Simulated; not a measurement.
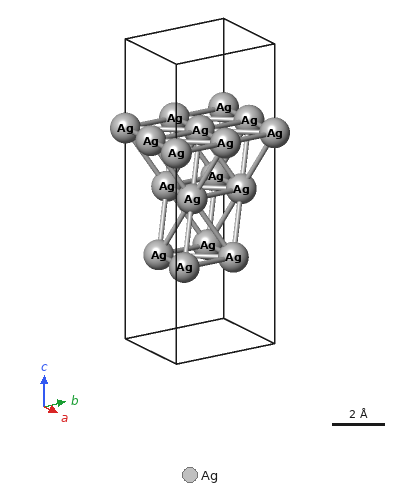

*The input geometry (ball-and-stick view of the cell of the calculation, with the vacuum cut short, seen slightly off an axis). An atom can appear more than once, as a periodic image.*

**Ag: geometry relaxation (part 1 of 2)**

Ag (slab, 12 atoms in the cell), computed with DFT PBE, scalar-relativistic, plane waves, PAW, no spin polarisation.

The structure derives from an entry of the Crystallography Open Database. The input holds or restrains some coordinates. It belongs to a series of runs on one base structure; here: clean slab, lower planes held.

### Log
```
Engine: dft, x86_64-unknown-linux-gnu
Pseudopotentials: kind: paw
Pseudopotential: Ag, paw, valence charge 19, recommended cutoff 420 eV (normal), Ag.paw
Functional definition: PBE
  parameter kappa = 0.804
  parameter beta = 0.06672455060314922
  exchange = pbe_x(kappa = kappa, mu = beta*pi^2/3)
  correlation = pbe_c(beta = beta)
Crystal: 12 atoms, lattice volume = 619.295 Å³
Basis set: ecut = 420 eV, 12117 PW (Γ), exchange–correlation on 80×80×288 points (8 copies of the dense FFT grid, shifted against one another)
Bands: 137, of which v1, the nominal top of the filled ones, is band 114 counted from 1 (113 counted from 0)
Symmetry: 24 space group operations
k-points: 4 of 16 (time reversal used)
Non-local potential: Ag, projectors of the file, l = 0: 3, l = 1: 2, l = 2: 2, l = 3: 1
PAW form: soft (Blöchl's): semilocal exchange-correlation on the pseudo side does not see the compensation charge
PAW one-centre angular grid: Ag, 590 points (default); XC on 64 Gauss nodes
Initial density: superposition of atomic densities (neutral atoms: chi_scale 0, normalization atom), corrected by the library's trained network
Initial wavefunctions: pseudopotential atomic-orbital guess
Functional: x = pbe(κ = 0.804, μ = 0.2195149727645171), c = pbe(β = 0.06672455060314922)
SCF iter   1: F=—  HF=-91083.644107 eV  |F-HF|=—  |Δ(HF+E_count)|=         —  Δρ=1.03e-3  dr2=4.68e-3  ethr=1.77e-3  p=-0.000 e·Å  D=-1.82e-13 V/Å  ΔV_dip=0.00 eV  dr2_dipole=1.03e-7  V_vac-E_F(+/−)=4.44/4.44 eV  ⟨swp⟩=6.5  Hψ=2125  notcnv=0  defer=16
efield: sawtooth ramp at fractional position 0.9800 (placed from the atoms, in the widest stretch of the axis that holds none; the zero of the levels goes with the place), width 0.0400; the density the first Hamiltonian is built on has a dipole p = -0.000 e·Å; the dipole correction subtracts the counter field D = -1.82e-13 V/Å, which shifts the + side's vacuum level by +0.00 eV against the − side's; the planar-averaged density in the ramp window peaks in size at 4.2e-6 e/Å³
preconditioner: auto → LDOS  [metal: Δε(μ)=0.022 eV  Ē_g=8.670 eV  σ=0.100 eV  W_gap=0.13  n_scr=122 (ndim 8)  ℏωp=17.1 eV  f_vac=0.604  D(μ)=13.38/eV (n_scr^D=78)  β→1.0]
SCF iter   2: F=—  HF=-91083.660349 eV  |F-HF|=—  |Δ(HF+E_count)|=   1.62e-2  Δρ=8.69e-4  dr2=4.49e-3  ethr=2.05e-6  p=-0.000 e·Å  D=-4.46e-6 V/Å  ΔV_dip=0.00 eV  dr2_dipole=6.23e-8  V_vac-E_F(+/−)=4.52/4.52 eV  ⟨swp⟩=3.0  Hψ=1348  notcnv=0  defer=44
SCF iter   3: F=—  HF=-91083.659203 eV  |F-HF|=—  |Δ(HF+E_count)|=   1.15e-3  Δρ=2.10e-4  dr2=3.02e-4  ethr=1.97e-6  p=-0.000 e·Å  D=-4.61e-6 V/Å  ΔV_dip=0.00 eV  dr2_dipole=1.37e-8  V_vac-E_F(+/−)=4.52/4.52 eV  ⟨swp⟩=2.0  Hψ=939  notcnv=0  defer=44
SCF iter   4: F=—  HF=-91083.659378 eV  |F-HF|=—  |Δ(HF+E_count)|=   1.75e-4  Δρ=4.20e-5  dr2=6.50e-5  ethr=1.32e-7  p=-0.000 e·Å  D=-1.47e-6 V/Å  ΔV_dip=0.00 eV  dr2_dipole=1.68e-9  V_vac-E_F(+/−)=4.53/4.53 eV  ⟨swp⟩=2.8  Hψ=748  notcnv=0  defer=44
iter 5 did not close the SCF: its close was put off for the readings that it lacked (scf_convergence_deferred on its scf_iter line)
SCF iter   5: F=-91083.659373 eV  HF=-91083.659391 eV  |F-HF|=1.77e-5  |Δ(HF+E_count)|=   1.25e-5  Δρ=3.41e-5  dr2=2.06e-5  ethr=2.85e-8  p=-0.000 e·Å  D=-1.29e-6 V/Å  ΔV_dip=0.00 eV  dr2_dipole=7.13e-9  V_vac-E_F(+/−)=4.53/4.53 eV  ⟨swp⟩=2.0  Hψ=678  notcnv=0  defer=44
SCF iter   6: F=-91083.659384 eV  HF=-91083.659389 eV  |F-HF|=5.10e-6  |Δ(HF+E_count)|=   1.45e-6  Δρ=1.91e-5  dr2=6.96e-6  ethr=9.05e-9  p=0.000 e·Å  D=8.04e-7 V/Å  ΔV_dip=-0.00 eV  dr2_dipole=1.26e-14  V_vac-E_F(+/−)=4.53/4.53 eV  ⟨swp⟩=19.5  Hψ=4873  notcnv=0
SCF 1 converged in 6 iterations: F = -91083.659384 eV  dr2 = 6.96e-6
  greatest PAW one-centre occupation: 1.000 electrons in one spin orbital (limit 2), on the Ag atom at site 7 (counted from 0), in its partial waves of l = 0
relax step   1: F+E_penalty+E_count = -91083.65938431 eV  Δ(F+E_penalty+E_count) = +0.000e0 eV  max|allowed force component| = 7.184e-2 eV/Å  Δτ_max = 0.0000 Å  (6 SCF iters, dr2 threshold 2.25e-5 eV, accepted)
Initial density: handed on by an earlier stage of this run
Initial wavefunctions: those handed on with the density
iter 1 solved again at ethr=1.73e-5 eV; its pass at ethr=3.10e-3 eV (dr2=3.94e-2 eV) is discarded
SCF iter   1: F=—  HF=-91083.679467 eV  |F-HF|=—  |Δ(HF+E_count)|=         —  Δρ=1.81e-3  dr2=3.86e-2  ethr=1.73e-5  p=0.000 e·Å  D=4.28e-7 V/Å  ΔV_dip=-0.00 eV  dr2_dipole=1.56e-5  V_vac-E_F(+/−)=4.53/4.53 eV  ⟨swp⟩=2.0  Hψ=1810  notcnv=0  defer=64
efield: sawtooth ramp at fractional position 0.9800 (handed on by an earlier solve), width 0.0400; the density the first Hamiltonian is built on has a dipole p = 0.000 e·Å; the dipole correction subtracts the counter field D = 4.28e-7 V/Å, which shifts the + side's vacuum level by -0.00 eV against the − side's; the planar-averaged density in the ramp window peaks in size at 6.1e-7 e/Å³
preconditioner: auto → LDOS  [metal: Δε(μ)=0.059 eV  Ē_g=8.742 eV  σ=0.100 eV  W_gap=0.32  n_scr=122 (ndim 8)  ℏωp=17.1 eV  f_vac=0.609  D(μ)=12.20/eV (n_scr^D=66)  β→1.0]
SCF iter   2: F=—  HF=-91083.675654 eV  |F-HF|=—  |Δ(HF+E_count)|=   3.81e-3  Δρ=1.41e-3  dr2=3.00e-2  ethr=1.69e-5  p=-0.005 e·Å  D=-1.35e-3 V/Å  ΔV_dip=0.03 eV  dr2_dipole=5.60e-3  V_vac-E_F(+/−)=4.51/4.48 eV  ⟨swp⟩=2.5  Hψ=843  notcnv=0  defer=64
SCF iter   3: F=—  HF=-91083.671937 eV  |F-HF|=—  |Δ(HF+E_count)|=   3.72e-3  Δρ=4.48e-4  dr2=6.52e-3  ethr=1.32e-5  p=-0.001 e·Å  D=-4.25e-4 V/Å  ΔV_dip=0.01 eV  dr2_dipole=4.81e-4  V_vac-E_F(+/−)=4.49/4.48 eV  ⟨swp⟩=2.0  Hψ=741  notcnv=0  defer=64
SCF iter   4: F=—  HF=-91083.671710 eV  |F-HF|=—  |Δ(HF+E_count)|=   2.27e-4  Δρ=5.05e-4  dr2=2.91e-3  ethr=2.86e-6  p=-0.001 e·Å  D=-4.29e-4 V/Å  ΔV_dip=0.01 eV  dr2_dipole=2.77e-4  V_vac-E_F(+/−)=4.47/4.46 eV  ⟨swp⟩=2.0  Hψ=737  notcnv=0  defer=64
SCF iter   5: F=—  HF=-91083.671228 eV  |F-HF|=—  |Δ(HF+E_count)|=   4.82e-4  Δρ=1.39e-4  dr2=3.37e-4  ethr=1.27e-6  p=-0.000 e·Å  D=-1.11e-4 V/Å  ΔV_dip=0.00 eV  dr2_dipole=3.14e-5  V_vac-E_F(+/−)=4.45/4.45 eV  ⟨swp⟩=2.0  Hψ=742  notcnv=0  defer=64
SCF iter   6: F=—  HF=-91083.671206 eV  |F-HF|=—  |Δ(HF+E_count)|=   2.23e-5  Δρ=4.35e-5  dr2=2.43e-5  ethr=1.48e-7  p=0.000 e·Å  D=3.40e-5 V/Å  ΔV_dip=-0.00 eV  dr2_dipole=4.61e-8  V_vac-E_F(+/−)=4.45/4.45 eV  ⟨swp⟩=2.0  Hψ=747  notcnv=0  defer=64
SCF iter   7: F=—  HF=-91083.671705 eV  |F-HF|=—  |Δ(HF+E_count)|=   4.99e-4  Δρ=2.98e-5  dr2=1.06e-5  ethr=1.06e-8  p=0.000 e·Å  D=4.64e-5 V/Å  ΔV_dip=-0.00 eV  dr2_dipole=6.38e-9  V_vac-E_F(+/−)=4.45/4.45 eV  ⟨swp⟩=2.0  Hψ=747  notcnv=0  defer=64
SCF iter   8: F=—  HF=-91083.671704 eV  |F-HF|=—  |Δ(HF+E_count)|=   5.10e-7  Δρ=8.44e-6  dr2=1.23e-6  ethr=4.66e-9  p=0.000 e·Å  D=6.29e-5 V/Å  ΔV_dip=-0.00 eV  dr2_dipole=2.03e-7  V_vac-E_F(+/−)=4.45/4.45 eV  ⟨swp⟩=2.0  Hψ=747  notcnv=0  defer=64
SCF iter   9: F=—  HF=-91083.671705 eV  |F-HF|=—  |Δ(HF+E_count)|=   2.24e-7  Δρ=4.96e-6  dr2=3.36e-7  ethr=5.41e-10  p=0.000 e·Å  D=5.14e-5 V/Å  ΔV_dip=-0.00 eV  dr2_dipole=7.46e-8  V_vac-E_F(+/−)=4.45/4.45 eV  ⟨swp⟩=2.0  Hψ=747  notcnv=0  defer=64
SCF iter  10: F=—  HF=-91083.671705 eV  |F-HF|=—  |Δ(HF+E_count)|=   4.24e-8  Δρ=2.68e-6  dr2=1.25e-7  ethr=4.39e-11  p=0.000 e·Å  D=4.60e-5 V/Å  ΔV_dip=-0.00 eV  dr2_dipole=3.46e-8  V_vac-E_F(+/−)=4.45/4.45 eV  ⟨swp⟩=18.0  Hψ=4193  notcnv=0
SCF iter  11: F=-91083.671705 eV  HF=-91083.671705 eV  |F-HF|=4.80e-10  |Δ(HF+E_count)|=   1.99e-8  Δρ=1.07e-6  dr2=3.30e-8  ethr=4.39e-11  p=0.000 e·Å  D=4.17e-5 V/Å  ΔV_dip=-0.00 eV  dr2_dipole=9.31e-9  V_vac-E_F(+/−)=4.45/4.45 eV  ⟨swp⟩=10.0  Hψ=3429  notcnv=0
SCF 2 converged in 11 iterations: F = -91083.671705 eV  dr2 = 3.30e-8
relax step   2: F+E_penalty+E_count = -91083.67170471 eV  Δ(F+E_penalty+E_count) = -1.232e-2 eV  max|allowed force component| = 7.869e-3 eV/Å  Δτ_max = 0.0726 Å  (11 SCF iters, accepted)
```

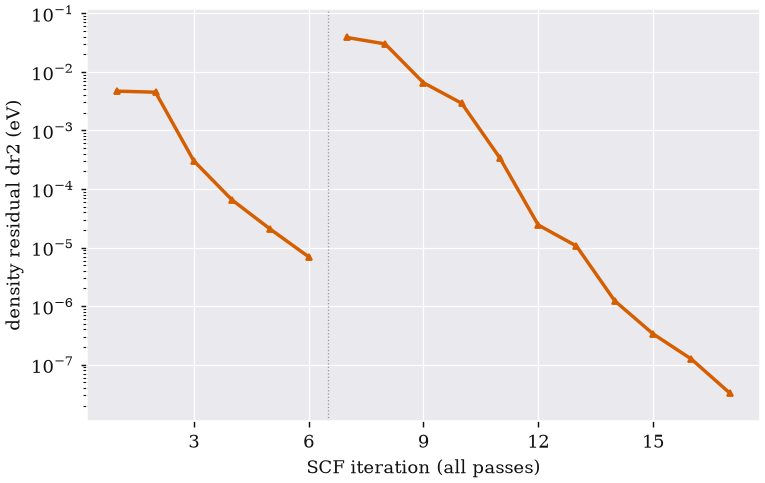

*Convergence of the self-consistent field: density residual dr2 against the SCF iteration. The dotted lines part the SCF passes of the relaxation: geometry steps, rejected trials and re-solves on a re-selected basis.*

The passes take 6 and 11 iterations.

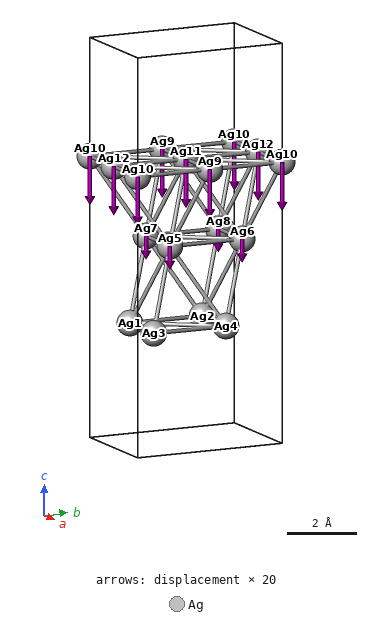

*The starting structure with the displacements as pink arrows, magnified 20 times (ball-and-stick view of the cell of the calculation, with the vacuum cut short, seen slightly off an axis).*

The largest moves, 0.073 Å, are those of Ag9, Ag10, Ag11 and Ag12. The cell doesn't change. Among the contacts that change: Ag1–Ag5 2.933 → 2.904 Å. The energy falls by 12.3 meV per cell of the calculation in 1 geometry step. Largest force component: 0.072 eV/Å at the start, 0.0079 eV/Å at the end. (Atoms are counted from 1 in the order of the input.)

```
WARN: The output density's exchange-correlation potential varies sharply where the density is thin. Do not read a vacuum level from v_tot or v_xc, or from such a field of the output density. On a cell that repeats whose density bears no net charge and no dipole along the vacuum's axis use v_es (v_loc + v_h of the components); under efield.dipole_correction with no amplitude use v_es + v_field, which holds any external_charges[].barrier, or the levels of the report's work_function block, which leave it out; under a non-zero efield.amplitude the vacuum is tilted and has no level; on a cell that repeats and bears such a dipole with no correction it is tilted too, and efield.dipole_correction with no amplitude gives each side of its ramp a level where efield: is served; in a cell that repeats whose density bears a net charge (total_charge, or a fill off its count) it is curved and has none; of a slab under crystal.periodic whose density bears no net charge use v_es, which has a level on each side, short of where the two are joined; of another it falls or rises all the way out and has none; of a slab beside external_charges read slab_vacuum_level instead, which it has where they leave it neutral. The grid or the basis barely resolves most such structure, and the values can differ between equally converged runs; as a rule a tighter scf.convergence.dr2_threshold does not remove it. Where the density itself ripples (under the LDA too) a higher basis.ecutwfc lessens it. The files hold the spikes' plane waves up to the density's cutoff. Files: v_tot_of_output_density and the like, and their columns of v_z.tsv (output.write_potential); v_xc_of_output_density and the like, and their columns of v_comp_z.tsv (output.write_potential_components). Measured: with its Gaussian average of σ = 0.25 Å subtracted twice, the exchange-correlation potential is over 0.1 eV at 396 of the grid points where the equally averaged density (valence and model cores) is under 1e-3 e/Å³, and 0.340 eV at the most among them, at an averaged density of 1.6e-8 e/Å³. The input density's (outcome.potential() and, of a run that writes arrays, v_tot and v_xc) is over 0.1 eV, so measured, at 8 points of its own thin density, 0.116 eV at the most. See output.write_potential in the manual, Limitations
SCF converged after 11 iterations
Free energy (F): -91083.671705 eV
Harris-Foulkes:  -91083.671705 eV  (|F-HF|=4.80e-10)
Internal energy: -91083.607110 eV  (E = F + TS)
E sigma→0 (E₀):  -91083.639407 eV
Entropy (-TS):   -0.064595 eV (-5.383 meV/atom)
Fermi energy:    2.752845 eV
Dipole field:    D = -0.000032 V/Å  (p = -0.000110 e·Å, saw-weighted, corrected)
Work function:   Φ+ = 4.4546 eV   Φ− = 4.4539 eV
Levels:          The Fermi level and band energies are counted from a zero that moves with the ramp; work functions are not
--- Per-component energies (eV) ---
  E_band       = -6067.223969
  E_kinetic    = 6324.674801
  E_local      = -275593.788032  (includes V_loc(G=0)·N_el)
  E_nonlocal   = 964.265109
  E_hartree    = 134996.917353
  E_xc         = -2211.577482
  E_vxc        = -2808.920825  (∫ρ·V_xc dr)
  E_paw        = -46829.191293  (= ΣΔE_a)
  E_vpaw       = -4947.253131  (= ΣTr[D̂ρ^β])
  E_aug_tail   = 0.003909  (compensation charges beyond the density's cutoff)
  E_efield     = 0.000000  (sawtooth field / dipole correction)
  E_vefield    = -0.000263  (∫n·V_field dr)
  E_ewald      = 91265.088526
  E_smearing   = -0.064595  (= −TS)
  E_closure    = 0.000000  (closes the sum)
  Σ components = -91083.671705   (vs F -91083.671705, Δ=0.00e0)
--- Forces (eV/Å), atoms counted from 1 ---
  atom   1  Ag     0.00000000    -0.00000000     0.01352857
  atom   2  Ag     0.00000000    -0.00000000     0.01352857
  atom   3  Ag     0.00000000    -0.00000000     0.01352857
  atom   4  Ag     0.00000000    -0.00000000     0.01352857
  atom   5  Ag     0.00000000    -0.00000000    -0.00564835
  atom   6  Ag    -0.00000000    -0.00000000    -0.00564835
  atom   7  Ag    -0.00000000    -0.00000000    -0.00564835
  atom   8  Ag    -0.00000000    -0.00000000    -0.00564835
  atom   9  Ag     0.00000000     0.00000000    -0.00786887
  atom  10  Ag    -0.00000000     0.00000000    -0.00786887
  atom  11  Ag    -0.00000000     0.00000000    -0.00786887
  atom  12  Ag     0.00000000     0.00000000    -0.00786887
  max |Σ_I F_I| component: 4.54e-5 eV/Å
--- Band table (eV) ---
  k-point 0: bands = ["-89.0349", "-89.0256", "-89.0256", "-89.0256", "-88.8499", "-88.8486", "-88.8408", "-88.8408", "-88.8408", "-88.8395", "-88.8395", "-88.8395", "-52.5658", "-52.5658", "-52.5658", "-52.5419", "-52.5239", "-52.5239", "-52.5239", "-52.4853", "-52.4853", "-52.4853", "-52.4582", "-52.4582", "-52.3856", "-52.3856", "-52.3856", "-52.3789", "-52.3789", "-52.3789", "-52.3237", "-52.3116", "-52.3116", "-52.3116", "-52.3100", "-52.3083", "-52.3083", "-52.3083", "-52.3067", "-52.3067", "-52.3067", "-52.3064", "-52.3064", "-52.3064", "-52.2819", "-52.2819", "-52.2805", "-52.2805", "-4.1144", "-3.1581", "-3.1341", "-3.1341", "-3.1341", "-3.0308", "-2.9969", "-2.9969", "-2.9969", "-2.8882", "-2.8882", "-2.8882", "-2.6645", "-2.6645", "-2.6645", "-2.0229", "-2.0229", "-2.0229", "-1.8426", "-1.8426", "-1.8426", "-1.7618", "-1.7614", "-1.7614", "-1.6075", "-1.6075", "-1.5818", "-1.5818", "-1.5818", "-1.4622", "-1.4622", "-1.1259", "-0.9989", "-0.9989", "-0.9989", "-0.8197", "-0.8197", "-0.8197", "-0.8139", "-0.8139", "-0.5417", "-0.5417", "-0.5417", "-0.5402", "-0.5402", "-0.2422", "-0.2422", "-0.2422", "-0.1793", "-0.1793", "-0.1631", "-0.1631", "-0.1631", "-0.0776", "-0.0776", "-0.0776", "0.0941", "0.0941", "0.0941", "0.1245", "0.1245", "0.1245", "1.4990", "3.1695", "3.1695", "3.1695", "3.2815", "4.0438", "4.0438", "4.0438", "4.4409", "4.4409", "4.4409", "6.7557", "6.7614", "6.7614", "6.7614", "7.2659", "7.5471", "7.5471", "7.5471", "7.8259", "8.3554", "8.3554", "8.3554", "9.5196", "9.7972", "10.7895", "10.7895"]
```

Time and hardware: a run of the PBE relaxation behind this (12 atoms in its input) took 20 s of wall time on 4 threads of Intel Xeon Platinum 8175M (Skylake/Cascade Lake), with a peak memory of 1.5 GiB. Command: `dft run input.yaml --threads 4 --pin off --max-ram 12288MiB --backend cpu --events-out ev --progress --plain --runs-dir out`. The host was shared, so the time is rough. The program was a development build.
